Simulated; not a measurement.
Cell and atoms:

```xyz
24
Lattice="9.8947 0.0000 0.0000 0.0000 8.5563 0.0000 0.0000 0.0000 5.1214" Properties=species:S:1:pos:R:3 pbc="T T T"
Si    8.9764    5.5600    2.5625
Si    0.9183    2.9963    2.5625
Si    0.9183    1.2819    0.0018
Si    8.9764    7.2744    0.0018
O     9.3037    6.7353    3.6315
O     0.5910    1.8209    3.6315
O     0.5910    2.4572    1.0707
O     9.3037    6.0991    1.0707
O     7.4210    5.1147    2.6848
O     2.4737    3.4416    2.6848
O     0.0000    4.2781    2.8800
O     0.0000    0.0000    0.3193
Si    4.0291    1.2819    0.0018
Si    5.8656    7.2744    0.0018
Si    5.8656    5.5600    2.5625
Si    4.0291    2.9963    2.5625
O     4.3564    2.4572    1.0707
O     5.5383    6.0991    1.0707
O     5.5383    6.7353    3.6315
O     4.3564    1.8209    3.6315
O     2.4737    0.8365    0.1241
O     7.4210    7.7197    0.1241
O     4.9473    0.0000    0.3193
O     4.9473    4.2781    2.8800
```

### Summarise the structure in words.

The stoichiometry is SiO₂. It takes space group Ima2 (No. 46) on a body-centred orthorhombic lattice. With Z = 8, the cell contains 8 Si, 16 O. The polyhedra are SiO4 tetrahedra; they share corners. Si bonds to four O in a tetrahedral arrangement at 1.61 to 1.62 Å. The coordination shell of O holds two Si in a bent arrangement at 1.61 to 1.62 Å. The bonds build a three-dimensional framework.

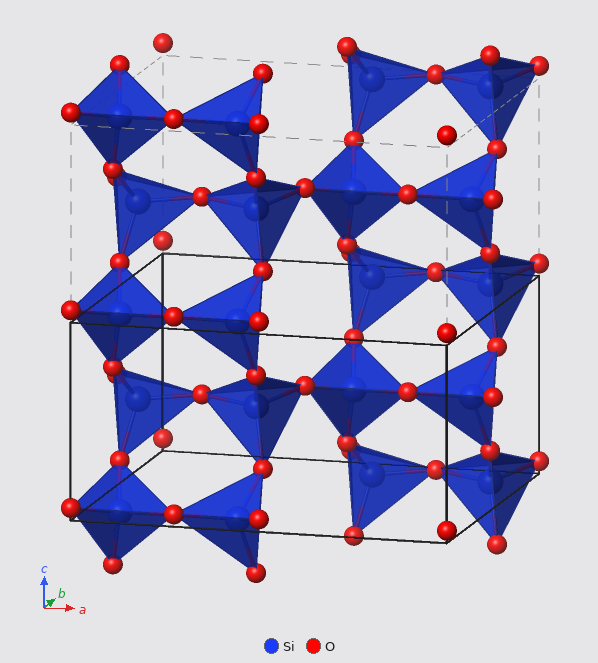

The figure gives a polyhedral picture of the atoms, viewed slightly off an axis. Solid lines give the conventional unit cell, repeated here 1×1×2 times. Some neighbours outside the box are added. Colours: silicon blue, oxygen red.

Starting structure: a structure as deposited in the Crystallography Open Database. Earlier steps of the study, as a rule a relaxation of our own, may have changed the cell and positions, so they can lie some per cent off the listed ones. The program was used for an electronic-structure calculation on it.

The PBEsol single point behind this (12 atoms in its input) took 22 s of wall time on 2 threads of Arm Neoverse V1, with a peak memory of 0.58 GiB. Launch command: `dft run input.yaml --threads 2 --pin off --max-ram 5120MiB --backend cpu --events-out ev --progress --plain --runs-dir out`. The host was shared, and the program was a development build.
